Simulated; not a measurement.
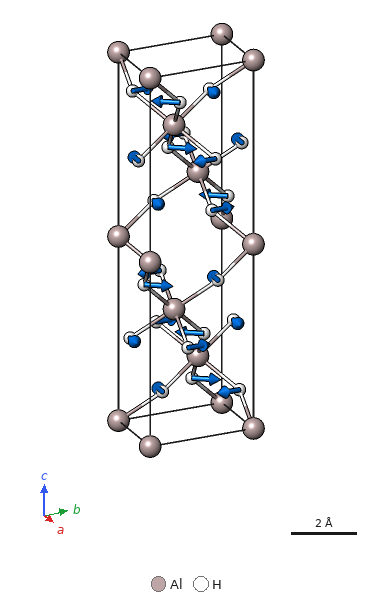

A relaxation of solid AlH₃ (built on the database_167 type). The starting structure is drawn; blue arrows show the displacements (the part carried along by the change of the cell is left out), magnified 30 times.

The picture is a ball-and-stick view of the conventional cell (3 times the calculation's cell), seen slightly off an axis. Lengths and directions refer to the drawn axes.

Case: structure listed in a database for this formula (R-3c, No. 167).

Level of theory: DFT PBE, scalar-relativistic, plane waves, PAW. Settings: plane-wave cutoff 420 eV; k-point mesh 6 × 6 × 6; occupations gaussian; smearing width 0.02 eV; no spin polarisation; cell and atoms relaxed; force threshold 0.01 eV/Å; at most 80 steps.

**Which element moves most?**

Hydrogen: up to 0.032 Å, against 0.000 Å for aluminium.

**Describe the change and its energy.**

The largest moves relative to the cell, 0.032 Å, are those of H atoms. Al stays in place. The drawn cell changes as follows: a = b 4.407 → 4.490 Å (+1.9 %), c 11.711 → 11.843 Å (+1.1 %); the volume changes by +5.0 %. Near-neighbour distances that change, for instance: Al–H 1.707 → 1.724 Å. The space group stays R-3c (No. 167). Over 5 accepted moves (7 points after the start) the energy falls by 2.4 meV per atom. The largest force component goes from 0.06 to 0.00014 eV/Å. Pressure: 2.56 GPa at the start and 0.01 GPa at the end. The SCF was repeated twice at an unchanged geometry on a basis and grid sized afresh for the cell, which shifted the energy by 0.6 meV per atom at most.

The PBE cell relaxation behind this (8 atoms in its input) needed 12 s (wall time) on one thread of Arm Neoverse V2, with a peak memory of 0.33 GiB. Command: `dft run input.yaml --threads 1 --pin off --max-ram 2560MiB --backend cpu --events-out ev --progress --plain --runs-dir out`. The host was shared with other jobs. The program was a development build.
